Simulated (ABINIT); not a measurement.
NbB₂: geometry relaxation (part 3 of 3)

NbB₂ (P6/mmm, 3 atoms in the cell); Kohn-Sham DFT of a periodic cell, r2SCAN, JTH PAW PBE v2.0, no spin polarisation (ABINIT 10.8.3); cutoff 517.02 eV, 7×7×6 k-mesh, fermi-dirac of 0.05 eV. The structure derives from an entry of the Crystallography Open Database.

Geometry of the input (Å; fractional positions):
```
3.0860  0.0000  0.0000
-1.5430  2.6726  0.0000
0.0000  0.0000  3.3060
Nb 0.0000  0.0000  0.0000
B  0.6667  0.3333  0.5000
B  0.3333  0.6667  0.5000
```

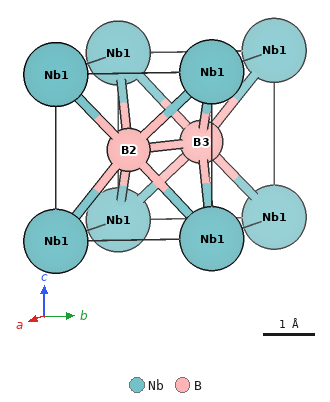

The geometry at step 2 of the log (ball-and-stick view of the cell of the calculation, seen slightly off an axis; atoms are numbered from 1 in the order of the input).

### Log, continued
```
--- !ResultsGS
iteration_state: {dtset: 1, itime: 4, icycle: 1, }
comment   : Summary of ground state results
lattice_vectors:
- [  5.8522324,   0.0000000,   0.0000000, ]
- [ -2.9261162,   5.0681819,   0.0000000, ]
- [  0.0000000,   0.0000000,   6.3089220, ]
lattice_lengths: [   5.85223,    5.85223,    6.30892, ]
lattice_angles: [ 90.000,  90.000, 120.000, ] # degrees, (23, 13, 12)
lattice_volume:   1.8712375E+02
convergence: {deltae: -1.256E-08, res2:  9.434E-08, residm:  2.659E-07, diffor: null, }
etotal    :  -4.91949060E+01
entropy   :   0.00000000E+00
fermie    :   5.51669380E-01
cartesian_stress_tensor: # hartree/bohr^3
- [  8.98191120E-06,   0.00000000E+00,   0.00000000E+00, ]
- [  0.00000000E+00,   8.98191073E-06,   0.00000000E+00, ]
- [  0.00000000E+00,   0.00000000E+00,   1.35233333E-06, ]
pressure_GPa:  -1.8943E-01
xred      :
- [ -1.5076E-29,  -5.5627E-30,   0.0000E+00, Nb]
- [  6.6667E-01,   3.3333E-01,   5.0000E-01,  B]
- [  3.3333E-01,   6.6667E-01,   5.0000E-01,  B]
cartesian_forces: # hartree/bohr
- [ -3.06737106E-29,  -5.31284252E-29,  -0.00000000E+00, ]
- [  1.07357987E-28,   7.96926378E-29,  -0.00000000E+00, ]
- [ -7.66842764E-29,  -2.65642126E-29,  -0.00000000E+00, ]
force_length_stats: {min:   6.13474212E-29, max:   1.33703605E-28, mean:   9.20686786E-29, }
...

 Integrated electronic density in atomic spheres:
 ------------------------------------------------
 Atom  Sphere_radius  Integrated_density
    1        2.22094         10.21657917
    2        1.70617          1.88738342
    3        1.70617          1.88738342

---OUTPUT-----------------------------------------------------------------------

 Cartesian coordinates (xcart) [bohr]
 -7.19508661333503E-29 -2.81928737102179E-29  0.00000000000000E+00
  2.92611617842984E+00  1.68939396332694E+00  3.15446097923882E+00
  3.06996475880640E-16  3.37878792665388E+00  3.15446097923882E+00
 Reduced coordinates (xred)
 -1.50759614415284E-29 -5.56271939765062E-30  0.00000000000000E+00
  6.66666666666666E-01  3.33333333333333E-01  5.00000000000000E-01
  3.33333333333333E-01  6.66666666666666E-01  5.00000000000000E-01
 Cartesian forces (fcart) [Ha/bohr]; max,rms= 1.07358E-28 5.60023E-29 (free atoms)
 -3.06737105769927E-29 -5.31284251750596E-29 -0.00000000000000E+00
  1.07357987019475E-28  7.96926377625894E-29 -0.00000000000000E+00
 -7.66842764424818E-29 -2.65642125875298E-29 -0.00000000000000E+00
 Gradient of E wrt nuclear positions in reduced coordinates (gred)
  1.79509681543626E-28  1.79509681543626E-28  0.00000000000000E+00
 -6.28283885402690E-28 -8.97548407718129E-29 -0.00000000000000E+00
  4.48774203859065E-28 -8.97548407718128E-29  0.00000000000000E+00
 Scale of Primitive Cell (acell) [bohr]
  5.85223235685968E+00  5.85223235693855E+00  6.30892195847765E+00
 Real space primitive translations (rprimd) [bohr]
  5.85223235685968E+00  0.00000000000000E+00  0.00000000000000E+00
 -2.92611617842984E+00  5.06818188998083E+00  0.00000000000000E+00
  0.00000000000000E+00  0.00000000000000E+00  6.30892195847765E+00
 Unitary Cell Volume (ucvol) [Bohr^3]=  1.87123748573050E+02
 Angles (23,13,12)= [degrees]
  9.00000000000000E+01  9.00000000000000E+01  1.19999999999554E+02
 Lengths [Bohr]
  5.85223235685968E+00  5.85223235693855E+00  6.30892195847765E+00
 Stress tensor in cartesian coordinates (strten) [Ha/bohr^3]
  8.98191119878995E-06  0.00000000000000E+00  0.00000000000000E+00
  0.00000000000000E+00  8.98191072948307E-06  0.00000000000000E+00
  0.00000000000000E+00  0.00000000000000E+00  1.35233332666101E-06
 Total energy (etotal) [Ha]= -4.91949059771023E+01

 Difference of energy with previous step (new-old):
           Absolute (Ha)=-7.33118E-06
           Relative     =-1.49023E-07

--- Iteration: ( 5/60) Internal Cycle: (1/1)
--------------------------------------------------------------------------------

---SELF-CONSISTENT-FIELD CONVERGENCE--------------------------------------------

--- !BeginCycle
iteration_state: {dtset: 1, itime: 5, icycle: 1, }
solver: {iscf: 17, nstep: 100, nline: 4, wfoptalg: 10, }
tolerances: {tolvrs: 1.00E-07, }
...

     iter   Etot(hartree)      deltaE(h)  residm     nres2
 ETOT  1  -49.194908398609    -4.919E+01 5.181E-07 7.966E-04
 ETOT  2  -49.194906565012     1.834E-06 1.161E-07 8.064E-05
 ETOT  3  -49.194906599957    -3.495E-08 5.834E-07 3.462E-06
 ETOT  4  -49.194906610199    -1.024E-08 1.539E-07 3.822E-07
 ETOT  5  -49.194906611632    -1.433E-09 5.180E-07 8.885E-09

 At SCF step    5       nres2   =  8.88E-09 < tolvrs=  1.00E-07 =>converged.

Result for kinetic energy density :

--------------------------------------------------------------------------------
 Total kinetic energy density [Ha/Bohr^3]
)     Maximum=    1.2709E+00  at reduced coord.    0.0000    0.0000    0.0000
)     Minimum=    1.2873E-02  at reduced coord.    0.6667    0.3333    0.0000
   Integrated=    1.6730E+01
--------------------------------------------------------------------------------

 Cartesian components of stress tensor (hartree/bohr^3)
  sigma(1 1)=  1.89906715E-06  sigma(3 2)=  0.00000000E+00
  sigma(2 2)=  1.89906668E-06  sigma(3 1)=  0.00000000E+00
  sigma(3 3)=  1.29788552E-06  sigma(2 1)=  0.00000000E+00

--- !ResultsGS
iteration_state: {dtset: 1, itime: 5, icycle: 1, }
comment   : Summary of ground state results
lattice_vectors:
- [  5.8501713,   0.0000000,   0.0000000, ]
- [ -2.9250857,   5.0663970,   0.0000000, ]
- [  0.0000000,   0.0000000,   6.3108314, ]
lattice_lengths: [   5.85017,    5.85017,    6.31083, ]
lattice_angles: [ 90.000,  90.000, 120.000, ] # degrees, (23, 13, 12)
lattice_volume:   1.8704856E+02
convergence: {deltae: -1.433E-09, res2:  8.885E-09, residm:  5.180E-07, diffor: null, }
etotal    :  -4.91949066E+01
entropy   :   0.00000000E+00
fermie    :   5.51885027E-01
cartesian_stress_tensor: # hartree/bohr^3
- [  1.89906715E-06,   0.00000000E+00,   0.00000000E+00, ]
- [  0.00000000E+00,   1.89906668E-06,   0.00000000E+00, ]
- [  0.00000000E+00,   0.00000000E+00,   1.29788552E-06, ]
pressure_GPa:  -4.9977E-02
xred      :
- [ -2.8210E-29,  -1.8172E-29,   0.0000E+00, Nb]
- [  6.6667E-01,   3.3333E-01,   5.0000E-01,  B]
- [  3.3333E-01,   6.6667E-01,   5.0000E-01,  B]
cartesian_forces: # hartree/bohr
- [  7.67112926E-30,  -4.87182140E-29,  -0.00000000E+00, ]
- [  7.67112926E-30,  -1.01865356E-28,  -0.00000000E+00, ]
- [ -1.53422585E-29,   1.50583570E-28,  -0.00000000E+00, ]
force_length_stats: {min:   4.93184610E-29, max:   1.51363128E-28, mean:   1.00945127E-28, }
...

 Integrated electronic density in atomic spheres:
 ------------------------------------------------
 Atom  Sphere_radius  Integrated_density
    1        2.22094         10.22022664
    2        1.70617          1.88477656
    3        1.70617          1.88477656

---OUTPUT-----------------------------------------------------------------------

 Cartesian coordinates (xcart) [bohr]
 -1.11879228667764E-28 -9.20681351510161E-29  0.00000000000000E+00
  2.92508565970177E+00  1.68879899306188E+00  3.15541571063829E+00
  3.07149023296534E-16  3.37759798612376E+00  3.15541571063829E+00
 Reduced coordinates (xred)
 -2.82102492849493E-29 -1.81723097359447E-29  0.00000000000000E+00
  6.66666666666666E-01  3.33333333333333E-01  5.00000000000000E-01
  3.33333333333333E-01  6.66666666666666E-01  5.00000000000000E-01
 Cartesian forces (fcart) [Ha/bohr]; max,rms= 1.50584E-28 6.30507E-29 (free atoms)
  7.67112926027642E-30 -4.87182139766236E-29 -0.00000000000000E+00
  7.67112926027642E-30 -1.01865356496577E-28 -0.00000000000000E+00
 -1.53422585205528E-29  1.50583570473200E-28 -0.00000000000000E+00
 Gradient of E wrt nuclear positions in reduced coordinates (gred)
 -4.48774203859065E-29  2.69264522315439E-28 -0.00000000000000E+00
 -4.48774203859065E-29  5.38529044630877E-28 -0.00000000000000E+00
  8.97548407718129E-29 -8.07793566946316E-28 -0.00000000000000E+00
 Scale of Primitive Cell (acell) [bohr]
  5.85017131940355E+00  5.85017131948239E+00  6.31083142127657E+00
 Real space primitive translations (rprimd) [bohr]
  5.85017131940355E+00  0.00000000000000E+00  0.00000000000000E+00
 -2.92508565970177E+00  5.06639697918564E+00  0.00000000000000E+00
  0.00000000000000E+00  0.00000000000000E+00  6.31083142127657E+00
 Unitary Cell Volume (ucvol) [Bohr^3]=  1.87048564531753E+02
 Angles (23,13,12)= [degrees]
  9.00000000000000E+01  9.00000000000000E+01  1.19999999999554E+02
 Lengths [Bohr]
  5.85017131940355E+00  5.85017131948239E+00  6.31083142127657E+00
 Stress tensor in cartesian coordinates (strten) [Ha/bohr^3]
  1.89906715018090E-06  0.00000000000000E+00  0.00000000000000E+00
  0.00000000000000E+00  1.89906668074738E-06  0.00000000000000E+00
  0.00000000000000E+00  0.00000000000000E+00  1.29788551655151E-06
 Total energy (etotal) [Ha]= -4.91949066116323E+01

 Difference of energy with previous step (new-old):
           Absolute (Ha)=-6.34530E-07
           Relative     =-1.28983E-08

 At Broyd/MD step   5, gradients are converged :
  max grad (force/stress) = 1.8991E-04 < tolmxf= 5.0000E-04 ha/bohr (free atoms)

================================================================================

 ----iterations are completed or convergence reached----

 Mean square residual over all n,k,spin=   13.234E-10; max=  51.804E-08
 reduced coordinates (array xred) for    3 atoms
      -0.000000000000     -0.000000000000      0.000000000000
       0.666666666667      0.333333333333      0.500000000000
       0.333333333333      0.666666666667      0.500000000000
 rms dE/dt=  3.7278E-28; max dE/dt=  2.6926E-28; dE/dt below (all hartree)
    1       0.000000000000      0.000000000000      0.000000000000
    2       0.000000000000      0.000000000000      0.000000000000
    3       0.000000000000     -0.000000000000      0.000000000000

 cartesian coordinates (angstrom) at end:
    1     -0.00000000000000    -0.00000000000000     0.00000000000000
    2      1.54788867000324     0.89367394031800     1.66977408386228
    3      0.00000000000000     1.78734788063600     1.66977408386228

 cartesian forces (hartree/bohr) at end:
    1      0.00000000000000    -0.00000000000000    -0.00000000000000
    2      0.00000000000000    -0.00000000000000    -0.00000000000000
    3     -0.00000000000000     0.00000000000000    -0.00000000000000
 frms,max,avg= 6.3050689E-29 1.5058357E-28   0.000E+00  0.000E+00  0.000E+00 h/b

 cartesian forces (eV/Angstrom) at end:
    1      0.00000000000000    -0.00000000000000    -0.00000000000000
    2      0.00000000000000    -0.00000000000000    -0.00000000000000
    3     -0.00000000000000     0.00000000000000    -0.00000000000000
 frms,max,avg= 3.2421968E-27 7.7433185E-27   0.000E+00  0.000E+00  0.000E+00 e/A
 length scales=  5.850171319404  5.850171319482  6.310831421277 bohr
              =  3.095777340006  3.095777340048  3.339548167725 angstroms
 Fermi (or HOMO) energy (hartree) =   0.55189   Average Vxc (hartree)=  -0.51706
 Eigenvalues (hartree) for nkpt=  32  k points:
 kpt#   1, nband= 14, wtk=  0.00340, kpt=  0.0000  0.0000  0.0000 (reduced coord)
  -1.57603   -0.67391   -0.65683   -0.65683   -0.01556    0.38111    0.38111    0.38194
   0.41598    0.59427    0.59427    0.66436    0.66436    0.71064
      occupation numbers for kpt#   1
   2.00000    2.00000    2.00000    2.00000    2.00000    2.00000    2.00000    2.00000
   2.00000    0.00000    0.00000    0.00000    0.00000    0.00000
 prteigrs : prtvol=0 or 1, do not print more k-points.

--- !EnergyTerms
iteration_state     : {dtset: 1, itime: 5, icycle: 1, }
comment             : Components of total free energy in Hartree
kinetic             :  1.67300815190762E+01
hartree             :  9.14318743114269E+00
xc                  : -8.73117604539192E+00
Ewald energy        : -5.69925659237998E+01
psp_core            :  2.44294086173772E+00
local_psp           : -4.06081230483818E+01
PAW spherical_terms :  2.88211489679669E+01
internal            : -4.91945062376501E+01
'-kT*entropy'       : -4.03429599893812E-04
total_energy        : -4.91949096672499E+01
total_energy_eV     : -1.33866168829168E+03
...

--- !EnergyTermsDC
iteration_state     : {dtset: 1, itime: 5, icycle: 1, }
comment             : '"Double-counting" decomposition of free energy'
band_energy         : -3.81431292066058E+00
Ewald energy        : -5.69925659237998E+01
psp_core            :  2.44294086173772E+00
xc_dc               : -6.66044795729665E+00
PAW spherical_terms :  1.58298827579869E+01
internal            : -4.91945031820324E+01
'-kT*entropy'       : -4.03429599893812E-04
total_energy_dc     : -4.91949066116323E+01
total_energy_dc_eV  : -1.33866160514409E+03
...

--- !EnergyTermsWithPAWCore
iteration_state     : {dtset: 1, itime: 5, icycle: 1, }
comment             : 'Components of total free energy, including PAW core contributions'
Total energy        : -3.87023181563148E+03
Total energy DC     : -3.87023181257586E+03
Total energy (eV)   : -1.05314372796633E+05
Total energy DC (eV): -1.05314372713485E+05
...

 Cartesian components of stress tensor (hartree/bohr^3)
  sigma(1 1)=  1.89906715E-06  sigma(3 2)=  0.00000000E+00
  sigma(2 2)=  1.89906668E-06  sigma(3 1)=  0.00000000E+00
  sigma(3 3)=  1.29788552E-06  sigma(2 1)=  0.00000000E+00

-Cartesian components of stress tensor (GPa)         [Pressure= -4.9977E-02 GPa]
- sigma(1 1)=  5.58724845E-02  sigma(3 2)=  0.00000000E+00
- sigma(2 2)=  5.58724707E-02  sigma(3 1)=  0.00000000E+00
- sigma(3 3)=  3.81851102E-02  sigma(2 1)=  0.00000000E+00

== END DATASET(S) ==============================================================
================================================================================

 -outvars: echo values of variables after computation  --------
            acell      5.8501713194E+00  5.8501713195E+00  6.3108314213E+00 Bohr
           etotal     -4.9194906612E+01
            fcart      7.6711292603E-30 -4.8718213977E-29 -0.0000000000E+00
                       7.6711292603E-30 -1.0186535650E-28 -0.0000000000E+00
                      -1.5342258521E-29  1.5058357047E-28 -0.0000000000E+00
            rprim      1.0000000000E+00  0.0000000000E+00  0.0000000000E+00
                      -4.9999999999E-01  8.6602540379E-01  0.0000000000E+00
                       0.0000000000E+00  0.0000000000E+00  1.0000000000E+00
           strten      1.8990671502E-06  1.8990666807E-06  1.2978855166E-06
                       0.0000000000E+00  0.0000000000E+00  0.0000000000E+00
           xangst     -5.9203938144E-29 -4.8720358939E-29  0.0000000000E+00
                       1.5478886700E+00  8.9367394032E-01  1.6697740839E+00
                       1.6253626337E-16  1.7873478806E+00  1.6697740839E+00
             xred     -2.8210249285E-29 -1.8172309736E-29  0.0000000000E+00
                       6.6666666667E-01  3.3333333333E-01  5.0000000000E-01
                       3.3333333333E-01  6.6666666667E-01  5.0000000000E-01
 Calculation completed.
```

### Trajectory as extended XYZ (Å, eV, eV/Å), 5 frames, from step=0 to step=4
```
3
Lattice="3.0860 0.0000 0.0000 -1.5430 2.6726 0.0000 0.0000 0.0000 3.3060" Properties=species:S:1:pos:R:3:forces:R:3 step=0 energy=-1338.65429
Nb    0.0000    0.0000    0.0000    0.0000   0.0000   0.0000
B     1.5430    0.8909    1.6530    0.0000   0.0000   0.0000
B     0.0000    1.7817    1.6530    0.0000   0.0000   0.0000
3
Lattice="3.0995 0.0000 0.0000 -1.5497 2.6842 0.0000 0.0000 0.0000 3.3259" Properties=species:S:1:pos:R:3:forces:R:3 step=1 energy=-1338.66107
Nb    0.0000    0.0000    0.0000    0.0000   0.0000   0.0000
B     1.5497    0.8947    1.6630    0.0000   0.0000   0.0000
B     0.0000    1.7895    1.6630    0.0000   0.0000   0.0000
3
Lattice="3.0992 0.0000 0.0000 -1.5496 2.6840 0.0000 0.0000 0.0000 3.3315" Properties=species:S:1:pos:R:3:forces:R:3 step=2 energy=-1338.66139
Nb    0.0000    0.0000    0.0000    0.0000   0.0000   0.0000
B     1.5496    0.8947    1.6657    0.0000   0.0000   0.0000
B     0.0000    1.7893    1.6657    0.0000   0.0000   0.0000
3
Lattice="3.0969 0.0000 0.0000 -1.5484 2.6820 0.0000 0.0000 0.0000 3.3385" Properties=species:S:1:pos:R:3:forces:R:3 step=3 energy=-1338.66159
Nb    0.0000    0.0000    0.0000    0.0000   0.0000   0.0000
B     1.5484    0.8940    1.6693    0.0000   0.0000   0.0000
B     0.0000    1.7880    1.6693    0.0000   0.0000   0.0000
3
Lattice="3.0958 0.0000 0.0000 -1.5479 2.6810 0.0000 0.0000 0.0000 3.3395" Properties=species:S:1:pos:R:3:forces:R:3 step=4 energy=-1338.66161
Nb    0.0000    0.0000    0.0000    0.0000   0.0000   0.0000
B     1.5479    0.8937    1.6698    0.0000   0.0000   0.0000
B     0.0000    1.7873    1.6698    0.0000   0.0000   0.0000
```

### Results in brief

- outcome: converged
- space group (tolerance 0.01 Å): P6/mmm (191)
- electrons treated: 19
- free energy: −1338.6616 eV
- Fermi energy: 15.018 eV
- gap on the k-point mesh: none (metallic)
- pressure: −0.05 GPa
- final volume: 27.72 Å³
- largest force (length of the vector) at the end: under 0.001 eV/Å
- final cell: a = 3.096 Å, b = 3.096 Å, c = 3.340 Å, α = 90.00°, β = 90.00°, γ = 120.00°
- hardware: 1 thread of Arm Neoverse V2, 24 GiB of memory available, shared host
